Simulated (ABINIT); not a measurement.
Phonon calculation, with input and output: TaN (part 2 of 2)

Continued. System: TaN (2 atoms in the cell). Method: Kohn-Sham DFT of a periodic cell, LDA, PseudoDojo NC SR LDA v0.4.1 standard, no spin polarisation (ABINIT 10.8.3); cutoff 1142.88 eV, 8×8×8 k-mesh, fermi-dirac of 0.05 eV. The structure derives from an entry of the Crystallography Open Database.

Geometry of the input (Å; fractional positions):
```
2.9007  0.0000  0.0000
-1.4503  2.5120  0.0000
0.0000  0.0000  2.8433
Ta 0.0000  0.0000  0.5000
N  0.6667  0.3333  0.0000
```

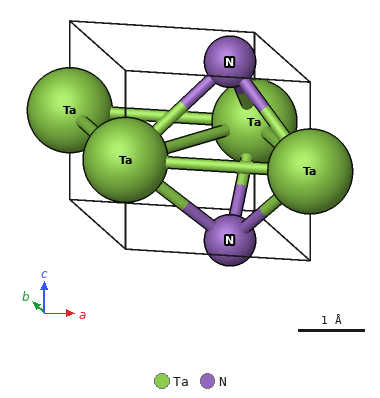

**Figure 1.** The structure (ball-and-stick view of the cell of the calculation, seen slightly off an axis). An atom can appear more than once, as a periodic image.

Log, continued:
```
--- !DatasetInfo
iteration_state: {dtset: 2, }
dimensions: {natom: 2, nkpt: 256, mband: 17, nsppol: 1, nspinor: 1, nspden: 1, mpw: 1833, }
cutoff_energies: {ecut:  42.0, pawecutdg:  -1.0, }
electrons: {nelect:   1.80000000E+01, charge:   0.00000000E+00, occopt:   3.00000000E+00, tsmear:   1.83747000E-03, }
meta: {optdriver: 1, rfphon: 1, }
...

 mkfilename : getwfk/=0, take file _WFK from output of DATASET   1.

 Exchange-correlation functional for the present dataset will be:
  LDA: Perdew-Wang 92 LSD fit to Ceperley-Alder data - ixc=7
  J.P.Perdew and Y.Wang, PRB 45, 13244 (1992)

 Real(R)+Recip(G) space primitive vectors, cartesian coordinates (Bohr,Bohr^-1):
 R(1)=  5.4814572  0.0000000  0.0000000  G(1)=  0.1824332  0.1053279  0.0000000
 R(2)= -2.7407286  4.7470812  0.0000000  G(2)=  0.0000000  0.2106558  0.0000000
 R(3)=  0.0000000  0.0000000  5.3730302  G(3)=  0.0000000  0.0000000  0.1861147
 Unit cell volume ucvol=  1.3981120E+02 bohr^3
 Angles (23,13,12)=  9.00000000E+01  9.00000000E+01  1.20000000E+02 degrees
 setup1 : take into account q-point for computing boxcut.

 getcut: wavevector=  0.0000  0.0000  0.0000  ngfft=  32  32  32
         ecut(hartree)=     42.000   => boxcut(ratio)=   2.00108
--------------------------------------------------------------------------------

 ==>  initialize data related to q vector <==

 The list of irreducible perturbations for this q vector is:
    1)    idir= 1    ipert=   1
    2)    idir= 3    ipert=   1
    3)    idir= 1    ipert=   2
    4)    idir= 3    ipert=   2

================================================================================

 The perturbation idir=   2  ipert=   1 is
 symmetric of a previously calculated perturbation.
 So, its SCF calculation is not needed.

 The perturbation idir=   2  ipert=   2 is
 symmetric of a previously calculated perturbation.
 So, its SCF calculation is not needed.

--------------------------------------------------------------------------------
 Perturbation wavevector (in red.coord.)   0.000000  0.000000  0.000000
 Perturbation : displacement of atom   1   along direction   1
 Found     2 symmetries that leave the perturbation invariant.
 symkpt : the number of k-points, thanks to the symmetries,
 is reduced to   136 .

--------------------------------------------------------------------------------

--------------------------------------------------------------------------------

 dfpt_looppert : total number of electrons, from k and k+q
  fully or partially occupied states are    1.800000E+01 and    1.800000E+01.
 Initialisation of the first-order wave-functions :
  ireadwf=   0

--- !BeginCycle
iteration_state: {dtset: 2, }
solver: {iscf: 7, nstep: 80, nline: 4, wfoptalg: 0, }
tolerances: {tolvrs: 1.00E-08, }
...

     iter   2DEtotal(Ha)        deltaE(Ha) residm    vres2
-ETOT  1   4.7439723088384     -1.259E+03 2.829E+00 4.616E+02
 ETOT  2   4.4496159580687     -2.944E-01 7.515E-01 1.171E+01
 ETOT  3   4.4433229110511     -6.293E-03 6.362E-03 1.124E-01
 ETOT  4   4.4432724216492     -5.049E-05 3.004E-03 1.027E-03
 ETOT  5   4.4432719595886     -4.621E-07 3.007E-05 2.069E-05
 ETOT  6   4.4432719511125     -8.476E-09 1.333E-05 2.344E-07
 ETOT  7   4.4432719510034     -1.089E-10 1.350E-07 5.437E-09

 At SCF step    7       vres2   =  5.44E-09 < tolvrs=  1.00E-08 =>converged.
================================================================================

 ----iterations are completed or convergence reached----

 Mean square residual over all n,k,spin=   13.900E-11; max=  13.498E-08

 2DEtotal=    0.4443271951E+01 Ha. Also 2DEtotal=    0.120907589255E+03 eV
    (2DErelax=   -1.2595259912E+03 Ha. 2DEnonrelax=    1.2639692631E+03 Ha)
    (  non-var. 2DEtotal :    4.4432857560E+00 Ha)

--------------------------------------------------------------------------------
 Perturbation wavevector (in red.coord.)   0.000000  0.000000  0.000000
 Perturbation : displacement of atom   1   along direction   3
 Found     6 symmetries that leave the perturbation invariant.
 symkpt : the number of k-points, thanks to the symmetries,
 is reduced to    60 .

--------------------------------------------------------------------------------

--------------------------------------------------------------------------------

 dfpt_looppert : total number of electrons, from k and k+q
  fully or partially occupied states are    1.800000E+01 and    1.800000E+01.
 Initialisation of the first-order wave-functions :
  ireadwf=   0

--- !BeginCycle
iteration_state: {dtset: 2, }
solver: {iscf: 7, nstep: 80, nline: 4, wfoptalg: 0, }
tolerances: {tolvrs: 1.00E-08, }
...

     iter   2DEtotal(Ha)        deltaE(Ha) residm    vres2
-ETOT  1   5.1106295322890     -1.251E+03 3.204E+00 1.112E+03
 ETOT  2   4.6524264563842     -4.582E-01 1.242E-01 2.749E+01
 ETOT  3   4.6386330779845     -1.379E-02 5.704E-04 6.873E-01
 ETOT  4   4.6384083349800     -2.247E-04 1.157E-04 4.768E-03
 ETOT  5   4.6384062364021     -2.099E-06 1.475E-06 9.363E-05
 ETOT  6   4.6384061939820     -4.242E-08 2.367E-07 3.934E-07
 ETOT  7   4.6384061938830     -9.891E-11 4.358E-09 2.410E-09

 At SCF step    7       vres2   =  2.41E-09 < tolvrs=  1.00E-08 =>converged.
================================================================================

 ----iterations are completed or convergence reached----

 Mean square residual over all n,k,spin=   15.967E-12; max=  43.579E-10

 2DEtotal=    0.4638406194E+01 Ha. Also 2DEtotal=    0.126217462508E+03 eV
    (2DErelax=   -1.2515449655E+03 Ha. 2DEnonrelax=    1.2561833717E+03 Ha)
    (  non-var. 2DEtotal :    4.6384015356E+00 Ha)

--------------------------------------------------------------------------------
 Perturbation wavevector (in red.coord.)   0.000000  0.000000  0.000000
 Perturbation : displacement of atom   2   along direction   1
 Found     2 symmetries that leave the perturbation invariant.
 symkpt : the number of k-points, thanks to the symmetries,
 is reduced to   136 .

--------------------------------------------------------------------------------

--------------------------------------------------------------------------------

 dfpt_looppert : total number of electrons, from k and k+q
  fully or partially occupied states are    1.800000E+01 and    1.800000E+01.
 Initialisation of the first-order wave-functions :
  ireadwf=   0

--- !BeginCycle
iteration_state: {dtset: 2, }
solver: {iscf: 7, nstep: 80, nline: 4, wfoptalg: 0, }
tolerances: {tolvrs: 1.00E-08, }
...

     iter   2DEtotal(Ha)        deltaE(Ha) residm    vres2
-ETOT  1   5.3224742284741     -1.060E+03 1.629E+00 2.582E+03
 ETOT  2   4.4709271958226     -8.515E-01 6.387E-02 4.685E+01
 ETOT  3   4.4436497517712     -2.728E-02 2.310E-02 1.249E+00
 ETOT  4   4.4431887398418     -4.610E-04 8.786E-04 6.246E-03
 ETOT  5   4.4431861447055     -2.595E-06 3.143E-04 9.196E-05
 ETOT  6   4.4431861017767     -4.293E-08 1.352E-05 2.834E-06
 ETOT  7   4.4431861016668     -1.098E-10 4.416E-06 2.450E-06
 ETOT  8   4.4431861003988     -1.268E-09 1.950E-07 2.966E-08
 ETOT  9   4.4431861003913     -7.503E-12 6.468E-08 1.520E-11

 At SCF step    9       vres2   =  1.52E-11 < tolvrs=  1.00E-08 =>converged.
================================================================================

 ----iterations are completed or convergence reached----

 Mean square residual over all n,k,spin=   63.365E-12; max=  64.678E-09

 2DEtotal=    0.4443186100E+01 Ha. Also 2DEtotal=    0.120905253141E+03 eV
    (2DErelax=   -1.0606524410E+03 Ha. 2DEnonrelax=    1.0650956271E+03 Ha)
    (  non-var. 2DEtotal :    4.4431861606E+00 Ha)

--------------------------------------------------------------------------------
 Perturbation wavevector (in red.coord.)   0.000000  0.000000  0.000000
 Perturbation : displacement of atom   2   along direction   3
 Found     6 symmetries that leave the perturbation invariant.
 symkpt : the number of k-points, thanks to the symmetries,
 is reduced to    60 .

--------------------------------------------------------------------------------

--------------------------------------------------------------------------------

 dfpt_looppert : total number of electrons, from k and k+q
  fully or partially occupied states are    1.800000E+01 and    1.800000E+01.
 Initialisation of the first-order wave-functions :
  ireadwf=   0

--- !BeginCycle
iteration_state: {dtset: 2, }
solver: {iscf: 7, nstep: 80, nline: 4, wfoptalg: 0, }
tolerances: {tolvrs: 1.00E-08, }
...

     iter   2DEtotal(Ha)        deltaE(Ha) residm    vres2
-ETOT  1   5.8053064508911     -1.026E+03 1.994E+00 3.912E+03
 ETOT  2   4.6774446030407     -1.128E+00 7.617E-02 7.606E+01
 ETOT  3   4.6388432225361     -3.860E-02 1.586E-03 2.353E+00
 ETOT  4   4.6380399338601     -8.033E-04 3.955E-04 9.970E-03
 ETOT  5   4.6380352987129     -4.635E-06 6.645E-06 1.654E-04
 ETOT  6   4.6380352195755     -7.914E-08 3.502E-06 5.644E-07
 ETOT  7   4.6380352194690     -1.064E-10 6.176E-08 3.096E-08
 ETOT  8   4.6380352194747      5.684E-12 2.489E-08 3.806E-08
 ETOT  9   4.6380352194495     -2.524E-11 4.879E-10 2.778E-12

 At SCF step    9       vres2   =  2.78E-12 < tolvrs=  1.00E-08 =>converged.
================================================================================

 ----iterations are completed or convergence reached----

 Mean square residual over all n,k,spin=   65.941E-14; max=  48.795E-11

 2DEtotal=    0.4638035219E+01 Ha. Also 2DEtotal=    0.126207367779E+03 eV
    (2DErelax=   -1.0276469333E+03 Ha. 2DEnonrelax=    1.0322849685E+03 Ha)
    (  non-var. 2DEtotal :    4.6380354611E+00 Ha)

================================================================================

 ---- first-order wavefunction calculations are completed ----

 ==> Compute Derivative Database <==

  Dynamical matrix, in cartesian coordinates,
   if specified in the inputs, asr has been imposed
     j1       j2             matrix element
  dir pert dir pert     real part    imaginary part

   1    1   1    1         0.1478814339        -0.0000000000
   1    1   1    2        -0.1478814339         0.0000000000

   2    1   2    1         0.1478814350         0.0000000000
   2    1   2    2        -0.1478814350        -0.0000000000

   3    1   3    1         0.1606652189        -0.0000000000
   3    1   3    2        -0.1606652189         0.0000000000

   1    2   1    1        -0.1478817639        -0.0000000000
   1    2   1    2         0.1478817639         0.0000000000

   2    2   2    1        -0.1478817649         0.0000000000
   2    2   2    2         0.1478817649        -0.0000000000

   3    2   3    1        -0.1606651629        -0.0000000000
   3    2   3    2         0.1606651629         0.0000000000

  Phonon wavevector (reduced coordinates) :  0.00000  0.00000  0.00000
 Phonon energies in Hartree :
   0.000000E+00  0.000000E+00  0.000000E+00  2.498036E-03  2.498036E-03
   2.603768E-03
 Phonon frequencies in cm-1    :
   0.000000E+00  0.000000E+00  0.000000E+00  5.482555E+02  5.482556E+02
   5.714610E+02

== END DATASET(S) ==============================================================
================================================================================

 -outvars: echo values of variables after computation  --------
            acell      5.4814571985E+00  5.4814571954E+00  5.3730301747E+00 Bohr
           etotal1    -7.5633838933E+01
           etotal2     4.6380352194E+00
            fcart1     3.7726309930E-26 -2.1781295258E-26 -0.0000000000E+00
                      -3.7726309930E-26  2.1781295258E-26 -0.0000000000E+00
            fcart2     0.0000000000E+00  0.0000000000E+00  0.0000000000E+00
                       0.0000000000E+00  0.0000000000E+00  0.0000000000E+00
            rprim      1.0000000000E+00  0.0000000000E+00  0.0000000000E+00
                      -4.9999999860E-01  8.6602540460E-01  0.0000000000E+00
                       0.0000000000E+00  0.0000000000E+00  1.0000000000E+00
           strten1     2.6930500717E-06  2.6930306983E-06 -2.5442758602E-06
                       0.0000000000E+00  0.0000000000E+00 -4.8045987167E-11
           strten2     0.0000000000E+00  0.0000000000E+00  0.0000000000E+00
                       0.0000000000E+00  0.0000000000E+00  0.0000000000E+00
           xangst      0.0000000000E+00  0.0000000000E+00  1.4216425600E+00
                       1.4503311166E+00  8.3734905999E-01  0.0000000000E+00
             xred      0.0000000000E+00  0.0000000000E+00  5.0000000000E-01
                       6.6666666667E-01  3.3333333333E-01  0.0000000000E+00
 Calculation completed.
```

File anaddb.abo:
```
.Version 10.8.3 of ANADDB
================================================================================

 -outvars_anaddb: echo values of input variables ----------------------

 Miscellaneous information :
       eivec         1
         asr         1
      chneut         0
 First list of wavevector (reduced coord.) :
       nph1l         1
       qph1l
                     0.00000000E+00  0.00000000E+00  0.00000000E+00    1.000E+00

================================================================================

 read the DDB information and perform some checks

  ==== Info on the Cryst% object ====
 Real(R)+Recip(G) space primitive vectors, cartesian coordinates (Bohr,Bohr^-1):
 R(1)=  5.4814572  0.0000000  0.0000000  G(1)=  0.1824332  0.1053279  0.0000000
 R(2)= -2.7407286  4.7470812  0.0000000  G(2)=  0.0000000  0.2106558  0.0000000
 R(3)=  0.0000000  0.0000000  5.3730302  G(3)=  0.0000000  0.0000000  0.1861147
 Unit cell volume ucvol=  1.3981120E+02 bohr^3
 Angles (23,13,12)=  9.00000000E+01  9.00000000E+01  1.20000000E+02 degrees
 Time-reversal symmetry is present
 Reduced atomic positions [iatom, xred, symbol]:
    1)    0.0000000  0.0000000  0.5000000  Ta
    2)    0.6666667  0.3333333  0.0000000   N

 DDB file with 3 blocks has been read.

================================================================================

 Treat the first list of vectors

  Phonon wavevector (reduced coordinates) :  0.00000  0.00000  0.00000
 Phonon energies in Hartree :
   0.000000E+00  0.000000E+00  0.000000E+00  2.498036E-03  2.498036E-03
   2.603768E-03
 Phonon frequencies in cm-1    :
   0.000000E+00  0.000000E+00  0.000000E+00  5.482555E+02  5.482555E+02
   5.714610E+02

 Eigendisplacements
 (will be given, for each mode : in cartesian coordinates
   for each atom the real part of the displacement vector,
   then the imaginary part of the displacement vector - absolute values smaller than 1.0d-7 are set to zero)
  Mode number    1   Energy    0.000000E+00
 Attention : low frequency mode.
   (Could be unstable or acoustic mode)
   1  0.00000000E+00  0.00000000E+00  1.67746380E-03
      0.00000000E+00  0.00000000E+00  0.00000000E+00
   2  0.00000000E+00  0.00000000E+00  1.67746409E-03
      0.00000000E+00  0.00000000E+00  0.00000000E+00
  Mode number    2   Energy    0.000000E+00
 Attention : low frequency mode.
   (Could be unstable or acoustic mode)
   1  0.00000000E+00  1.67746395E-03  0.00000000E+00
      0.00000000E+00  0.00000000E+00  0.00000000E+00
   2  0.00000000E+00  1.67746208E-03  0.00000000E+00
      0.00000000E+00  0.00000000E+00  0.00000000E+00
  Mode number    3   Energy    0.000000E+00
 Attention : low frequency mode.
   (Could be unstable or acoustic mode)
   1  1.67746395E-03  0.00000000E+00  0.00000000E+00
      0.00000000E+00  0.00000000E+00  0.00000000E+00
   2  1.67746208E-03  0.00000000E+00  0.00000000E+00
      0.00000000E+00  0.00000000E+00  0.00000000E+00
  Mode number    4   Energy    2.498036E-03
   1  2.95521890E-04  3.61223468E-04  0.00000000E+00
      0.00000000E+00  0.00000000E+00  0.00000000E+00
   2 -3.81774239E-03 -4.66651775E-03  0.00000000E+00
      0.00000000E+00  0.00000000E+00  0.00000000E+00
  Mode number    5   Energy    2.498036E-03
   1  3.61223468E-04 -2.95521890E-04  0.00000000E+00
      0.00000000E+00  0.00000000E+00  0.00000000E+00
   2 -4.66651775E-03  3.81774239E-03  0.00000000E+00
      0.00000000E+00  0.00000000E+00  0.00000000E+00
  Mode number    6   Energy    2.603768E-03
   1  0.00000000E+00  0.00000000E+00  4.66707727E-04
      0.00000000E+00  0.00000000E+00  0.00000000E+00
   2  0.00000000E+00  0.00000000E+00 -6.02922367E-03
      0.00000000E+00  0.00000000E+00  0.00000000E+00

 Analysis of degeneracies and characters (maximum tolerance=1.00E-06 a.u.)
 For each vibration mode, or group of modes if degenerate,
 the characters are given for each symmetry operation (see the list in the log file).
 Symmetry characters of vibration mode #   1
       degenerate with vibration modes #   2 to    3
  3.0 -1.0 -2.0  1.0  0.0 -1.0  1.0  1.0  0.0 -1.0 -2.0  1.0
 Symmetry characters of vibration mode #   4
        degenerate with vibration mode #   5
  2.0  0.0 -1.0 -0.0 -1.0 -0.0  2.0  0.0 -1.0 -0.0 -1.0 -0.0
 Symmetry characters of vibration mode #   6
  1.0 -1.0 -1.0  1.0  1.0 -1.0 -1.0  1.0  1.0 -1.0 -1.0  1.0

================================================================================

 anaddb : the run completed successfully.
```

Results in brief:

```json
{"quantity": "outcome", "value": "converged"}
{"quantity": "space group (tolerance 0.01 Å)", "value": "P-6m2 (187)"}
{"quantity": "electrons treated", "value": "18"}
{"quantity": "free energy", "value": "−2058.1016 eV"}
{"quantity": "pressure", "value": "−0.03 GPa"}
{"quantity": "largest force (length of the vector)", "value": "under 0.001 eV/Å"}
```

Remarks:

Points of doubt noted for this run: k mesh coarse for metal response. Spin–orbit coupling is left out, which matters for Ta.

Hardware: 4 MPI ranks of Arm Neoverse V2. The host was shared with other jobs.
